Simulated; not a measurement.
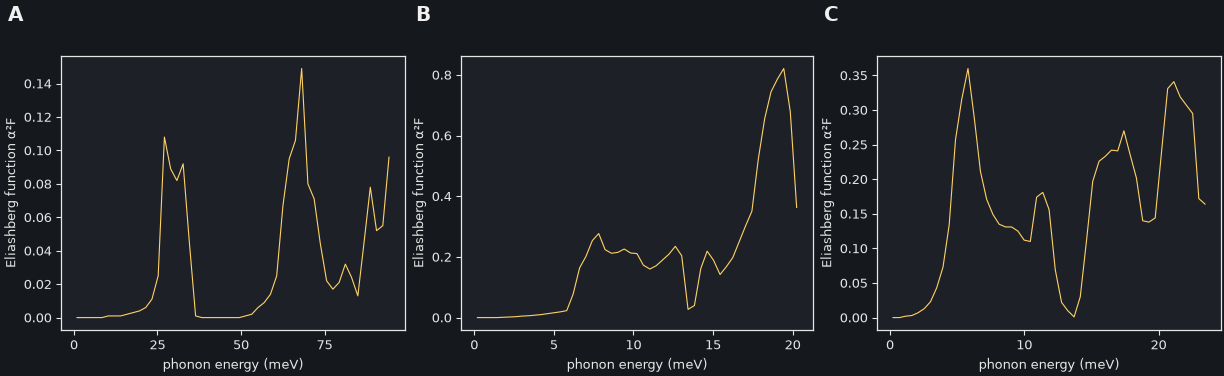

Each panel shows the Eliashberg function α²F against phonon energy for one of these solids: Ga₂Pt, Fm-3m (No. 225), 18.1 Å³/atom; YZn, Pm-3m (No. 221), 22.9 Å³/atom; ZrB₂, P6/mmm (No. 191), 10.3 Å³/atom.

Computed with an electronic-structure code: plane-wave density functional theory, PAW datasets, Methfessel-Paxton smearing 0.2 eV: Eliashberg function alpha2F from a displaced supercell, averaged over each step of the axis. Level: PBE, no spin polarisation.

Which panel belongs to which solid?

Answer. A is ZrB₂ (Eliashberg function α²F from 0.000 to 0.149); B is YZn (Eliashberg function α²F from 0.000 to 0.821); C is Ga₂Pt (Eliashberg function α²F from 0.000 to 0.360).

For Ga₂Pt, limits of the calculation: no spin-orbit coupling, which matters for these elements; not converged in the fine mesh; small supercell, couplings not converged in it.

For YZn, limits of the calculation: not converged in the fine mesh; small supercell, couplings not converged in it.

For ZrB₂, limits of the calculation: not converged in the fine mesh; small supercell, couplings not converged in it.

Cost: 3 timed runs behind this (PBE phonon) needed 44 to 66 s of wall time each, on 8 threads of various AMD EPYC, Arm Neoverse and Intel Xeon processors. Launch command: `dft run input.yaml --threads 8 --pin off --max-ram 15360MiB --backend cpu --events-out ev --progress --plain --runs-dir out`. The hosts were shared with other jobs. The program was a development build.
